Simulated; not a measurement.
**Energy of CsCl along a strain of the cell**

System: CsCl (2 atoms in the cell).
Method: DFT r2SCAN, scalar-relativistic, plane waves, PAW, no spin polarisation.

The 5 runs differ only in the geometry, by a strain of the cell at fixed fractional positions. Against run 3, the strain is εxx = η and εyy = η. The structure derives from an entry of the Crystallography Open Database.

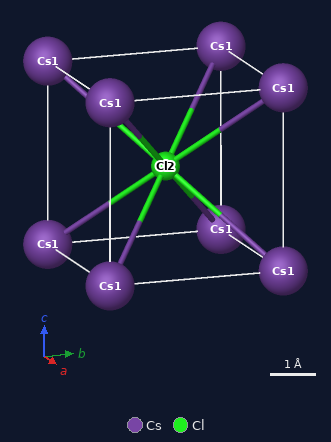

Figure 1. The structure of run 3 (ball-and-stick view of the cell of the calculation, seen slightly off an axis; atoms are numbered from 1 in the order of the input). An atom can appear more than once, as a periodic image.

### Input of run 3
```yaml
crystal:
  lattice:
    - [4.123, 0.0, 0.0]
    - [0.0, 4.123, 0.0]
    - [0.0, 0.0, 4.226075]
  atoms:
    - { symbol: Cs, position: [0.0, 0.0, 0.0] }
    - { symbol: Cl, position: [0.5, 0.5, 0.5] }
basis:
  ecutwfc: 500
kpoints:
  mp_grid: { grid: [6, 6, 6] }
hamiltonian:
  xc: r2scan
scf:
  occupations: { method: gaussian, width: 0.05 }
output:
  forces: true
  stress: true
  eigenvalues: true
```

Command:
```bash
dft run input.yaml --threads 1 --pin off --max-ram 2560MiB --backend cpu --events-out ev --progress --plain --runs-dir out
```

Run 4 differs from it as follows:
```diff
-    - [4.123, 0.0, 0.0]
-    - [0.0, 4.123, 0.0]
+    - [4.226075, 0.0, 0.0]
+    - [0.0, 4.226075, 0.0]
```

### Results, with one run withheld

| run | strain parameter η (%) | free energy per atom, from the lowest run given (meV) | pressure (GPa) | gap on the mesh (eV) |
| --- | --- | --- | --- | --- |
| 1 | −5.0000 | 28.40 | 2.08 | 5.59 |
| 2 | −2.5000 | 6.71 | 0.78 | 5.73 |
| 3 | 0.0000 | 0.00 | −0.21 | 5.83 |
| 4 | 2.5000 | ? | ? | ? |
| 5 | 5.0000 | 21.35 | −1.51 | 5.45 |

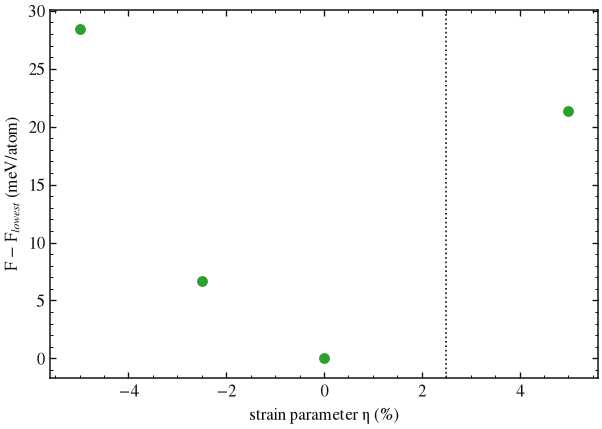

Figure 2. Free energy per atom of the runs given; the dotted line marks run 4.

Estimate the energy of run 4 from the others.

A quadratic polynomial in the coordinate, fitted to the 4 runs given, misses them by at most 0.74 meV per atom. With x = η + 0.6250, it reads F = 0.25868 − 1.9349 x + 1.0135 x² (meV per atom). At run 4 it gives 4.11 meV per atom, and the run itself gives 5.61. The fit has its minimum at η = 0.3296 %. The fit misses that run by 1.50 meV per atom. The gap on the mesh lies between 5.45 eV (run 5) and 5.83 eV (run 3); run 4 has 5.71 eV. These are gaps of this functional on this mesh, which can miss the band edges; they aren't the measured gap.

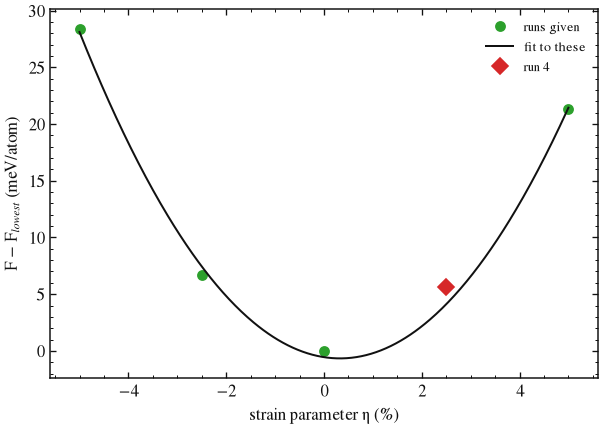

Figure 3. The fit and the withheld run.

### Output, shortened to warnings, some set-up lines, iterations and results (run 4)
```
Basis set: ecut = 500 eV, 1935 PW (Γ), exchange–correlation on 128×128×128 points (64 copies of the dense FFT grid, shifted against one another)
Symmetry: 48 space group operations
k-points: 20 of 216
Initial density: superposition of atomic densities (neutral atoms: chi_scale 0, normalization atom), corrected by the library's trained network
[...]
SCF iter   1: F=—  HF=-6773.908188 eV  |F-HF|=—  |Δ(HF+E_count)|=         —  Δρ=3.67e-3  dr2=9.07e-3  dr2_τ=1.12e-3  ethr=1.77e-3  ⟨swp⟩=8.2  Hψ=1731  notcnv=0
SCF iter   2: F=—  HF=-6773.924891 eV  |F-HF|=—  |Δ(HF+E_count)|=   1.67e-2  Δρ=1.77e-3  dr2=2.08e-3  dr2_τ=9.03e-5  ethr=5.67e-5  ⟨swp⟩=2.0  Hψ=620  notcnv=0
SCF iter   3: F=—  HF=-6773.924224 eV  |F-HF|=—  |Δ(HF+E_count)|=   6.67e-4  Δρ=3.19e-4  dr2=5.54e-5  dr2_τ=1.70e-5  ethr=1.30e-5  ⟨swp⟩=2.0  Hψ=365  notcnv=0
SCF iter   4: F=—  HF=-6773.924250 eV  |F-HF|=—  |Δ(HF+E_count)|=   2.63e-5  Δρ=9.14e-5  dr2=5.67e-6  dr2_τ=3.59e-7  ethr=3.46e-7  ⟨swp⟩=2.4  Hψ=406  notcnv=0
SCF iter   5: F=—  HF=-6773.924255 eV  |F-HF|=—  |Δ(HF+E_count)|=   4.08e-6  Δρ=1.26e-5  dr2=1.33e-7  dr2_τ=6.53e-9  ethr=3.55e-8  ⟨swp⟩=2.7  Hψ=391  notcnv=0
SCF iter   6: F=-6773.924255 eV  HF=-6773.924255 eV  |F-HF|=6.69e-10  |Δ(HF+E_count)|=   1.52e-7  Δρ=2.03e-6  dr2=4.26e-9  dr2_τ=6.24e-10  ethr=6.25e-10  ⟨swp⟩=6.0  Hψ=1235  …
SCF 1 converged in 6 iterations: F = -6773.924255 eV  dr2 = 4.26e-9
SCF converged after 6 iterations
Free energy (F): -6773.924255 eV
Harris-Foulkes:  -6773.924255 eV  (|F-HF|=6.69e-10)
Internal energy: -6773.924255 eV  (E = F + TS)
E sigma→0 (E₀):  -6773.924255 eV
Fermi energy:    4.891763 eV
--- Per-component energies (eV) ---
  E_band       = -73.076471
  E_kinetic    = 303.364484
  E_local      = -454.461085  (includes V_loc(G=0)·N_el)
  E_nonlocal   = 57.413288
  E_hartree    = 147.759380
  E_xc         = -267.602255
  E_vxc        = -273.831287  (∫ρ·V_xc dr)
  E_paw        = -5759.771248  (= ΣΔE_a)
  E_vpaw       = -15.028476  (= ΣTr[D̂ρ^β])
  E_aug_tail   = 0.000035  (compensation charges beyond the density's cutoff)
  E_vtau       = 13.946781  (kinetic-family band-sum trace: ∫τ·v_τ [+ j·A + Jᵃ·Aᵃ] dr)
  E_ewald      = -800.540326
  E_core_change = -0.086528  (= ΣΔE_core)
  E_smearing   = -0.000000  (= −TS)
  E_closure    = -0.000000  (closes the sum)
  Σ components = -6773.924255   (vs F -6773.924255, Δ=0.00e0)
--- Forces (eV/Å), atoms counted from 1 ---
  atom   1  Cs     0.00000000     0.00000000     0.00000000
  atom   2  Cl     0.00000000     0.00000000     0.00000000
  max |Σ_I F_I| component: 5.26e-30 eV/Å
--- Stress (GPa, compression-positive) ---
       -0.957864      -0.000000       0.000000
        0.000000      -0.957864       0.000000
        0.000000       0.000000      -0.957864
  P = ⅓ Tr σ = -0.9579 GPa (-9.579 kbar)
```

Timing: 5 timed runs behind this (r2SCAN single point; inputs of 2 atoms) needed 3.8 to 6.4 s of wall time each (median 5.8 s), on one thread of Arm Neoverse V1. The hosts were shared, so the times are rough. The program was a development build.
